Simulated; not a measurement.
# Mending a single-point calculation on LiCl

System: LiCl (P6₃mc, 4 atoms in the cell).
Method of run A: DFT, PBEsol, plane waves, PAW.

The structure derives from a Materials Project entry. Text and figures count atoms from 1; the logs count them from 0 in places.

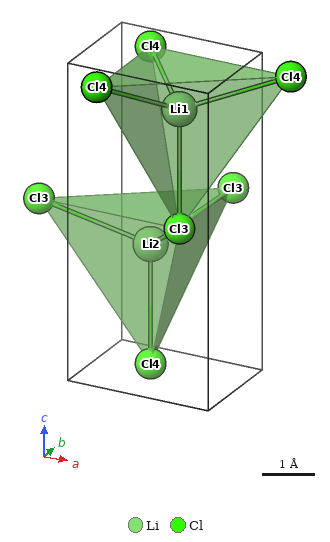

Figure 1. The structure as given in the input (polyhedral view of the cell of the calculation, seen slightly off an axis; polyhedra are completed across the faces of the cell; atoms are numbered from 1 in the order of the input).

**The input, run A**
```yaml
crystal:
  lattice:
    - [3.9248822083, 0.0, 0.0]
    - [-1.9624411042, 3.3990476993, 0.0]
    - [0.0, 0.0, 6.357161]
  atoms:
    - { symbol: Li, position: [0.6666666667, 0.3333333333, 0.876017] }
    - { symbol: Li, position: [0.3333333333, 0.6666666667, 0.376017] }
    - { symbol: Cl, position: [0.6666666667, 0.3333333333, 0.498984] }
    - { symbol: Cl, position: [0.3333333333, 0.6666666667, 0.998984] }
basis:
  ecutwfc: 420
kpoints:
  mp_grid: { grid: [9, 9, 4] }
hamiltonian:
  xc: pbesol
scf:
  max_iter: 50
output:
  forces: true
  eigenvalues: true
  stress: true
```

Command:
```bash
dft run input.yaml --threads 1 --pin off --max-ram 1228MiB --backend cpu --events-out ev --progress --plain --runs-dir out
```

Hardware: 1 thread of Arm Neoverse N1, 90 GiB of memory available, shared host.

**Output (run A)**
```
Error: YAML parse error: `scf.occupations.method` is required: fixed only where the cell keeps a band gap throughout the run, explicit beside scf.occupations.values (under evaluate: without them), else a smearing such as fermi_dirac (scf.occupations.width is optional; its entry in the input reference gives the default)
```

Q: Diagnose this run and give a change of the input that cures it.

A: The input was spoiled on purpose: no occupation method (`scf.occupations`). The program refused the input: “YAML parse error: `scf.occupations.method` is required: fixed only where the cell keeps a band gap throughout the run, explicit beside scf.occupations.values (under evaluate: without them), else a smearing such as fermi_dirac (scf.occupations.width is optional; its entry in the input reference gives the default)”

A run of the same system that converges differs from this input as follows (lines with − go, lines with + come):
```diff
-  max_iter: 50
+  occupations: { method: gaussian, width: 0.05 }
```

**Output, shortened to warnings, some set-up lines, iterations and results (run B)**
```
Basis set: ecut = 420 eV, 1701 PW (Γ), exchange–correlation on 54×54×90 points (8 copies of the dense FFT grid, shifted against one another)
Symmetry: 12 space group operations
k-points: 36 of 324 (time reversal used)
Initial density: superposition of atomic densities (neutral atoms: chi_scale 0, normalization atom), corrected by the library's trained network
[...]
SCF iter   1: F=—  HF=-2534.891416 eV  |F-HF|=—  |Δ(HF+E_count)|=         —  Δρ=3.04e-3  dr2=1.09e-2  ethr=1.77e-3  ⟨swp⟩=6.5  Hψ=2923  notcnv=0
SCF iter   2: F=—  HF=-2534.887265 eV  |F-HF|=—  |Δ(HF+E_count)|=   4.15e-3  Δρ=1.16e-3  dr2=1.43e-3  ethr=5.45e-5  ⟨swp⟩=2.3  Hψ=1068  notcnv=0
SCF iter   3: F=—  HF=-2534.886971 eV  |F-HF|=—  |Δ(HF+E_count)|=   2.94e-4  Δρ=3.06e-4  dr2=7.82e-5  ethr=7.17e-6  ⟨swp⟩=2.0  Hψ=864  notcnv=0
SCF iter   4: F=—  HF=-2534.887045 eV  |F-HF|=—  |Δ(HF+E_count)|=   7.35e-5  Δρ=5.41e-5  dr2=3.82e-6  ethr=3.91e-7  ⟨swp⟩=2.6  Hψ=716  notcnv=0
SCF iter   5: F=—  HF=-2534.887054 eV  |F-HF|=—  |Δ(HF+E_count)|=   9.66e-6  Δρ=1.13e-5  dr2=1.32e-7  ethr=1.91e-8  ⟨swp⟩=2.0  Hψ=762  notcnv=0
SCF iter   6: F=-2534.887055 eV  HF=-2534.887055 eV  |F-HF|=1.12e-8  |Δ(HF+E_count)|=   6.34e-7  Δρ=1.74e-6  dr2=3.60e-9  ethr=5.00e-10  ⟨swp⟩=5.8  Hψ=2375  notcnv=0
SCF 1 converged in 6 iterations: F = -2534.887055 eV  dr2 = 3.60e-9
SCF converged after 6 iterations
Free energy (F): -2534.887055 eV
Harris-Foulkes:  -2534.887055 eV  (|F-HF|=1.12e-8)
Internal energy: -2534.887055 eV  (E = F + TS)
E sigma→0 (E₀):  -2534.887055 eV
Fermi energy:    2.375105 eV
--- Per-component energies (eV) ---
  E_band       = -239.068608
  E_kinetic    = 365.752996
  E_local      = -807.416026  (includes V_loc(G=0)·N_el)
  E_nonlocal   = -8.351613
  E_hartree    = 249.990683
  E_xc         = -233.484761
  E_vxc        = -270.662856  (∫ρ·V_xc dr)
  E_paw        = -1323.111141  (= ΣΔE_a)
  E_vpaw       = -18.372846  (= ΣTr[D̂ρ^β])
  E_aug_tail   = 0.000209  (compensation charges beyond the density's cutoff)
  E_ewald      = -778.424267
  E_core_change = 0.156864  (= ΣΔE_core)
  E_smearing   = -0.000000  (= −TS)
  E_closure    = 0.000000  (closes the sum)
  Σ components = -2534.887055   (vs F -2534.887055, Δ=0.00e0)
--- Forces (eV/Å), atoms counted from 1 ---
  atom   1  Li     0.00000000    -0.00000000     0.01709007
  atom   2  Li     0.00000000     0.00000000     0.01709007
  atom   3  Cl     0.00000000     0.00000000    -0.01711426
  atom   4  Cl     0.00000000    -0.00000000    -0.01711426
  max |Σ_I F_I| component: 4.84e-5 eV/Å
--- Stress (GPa, compression-positive) ---
       -1.101518       0.000000       0.000000
       -0.000000      -1.101518       0.000000
        0.000000       0.000000      -1.281099
  P = ⅓ Tr σ = -1.1614 GPa (-11.614 kbar)
```

**The two runs side by side**

| quantity | run A | run B |
| --- | --- | --- |
| outcome | refused | converged |
| free energy per atom (eV) | – | −633.7218 |
| gap on the mesh (eV) | – | 5.74 |
| pressure (GPa) | – | −1.16 |
| volume per atom (Å³) | – | 21.20 |
| largest force (eV/Å) | – | 0.017 |
| SCF iterations | – | 6 |
| irreducible k-points | – | 36 |
| plane waves at Γ | – | 1701 |
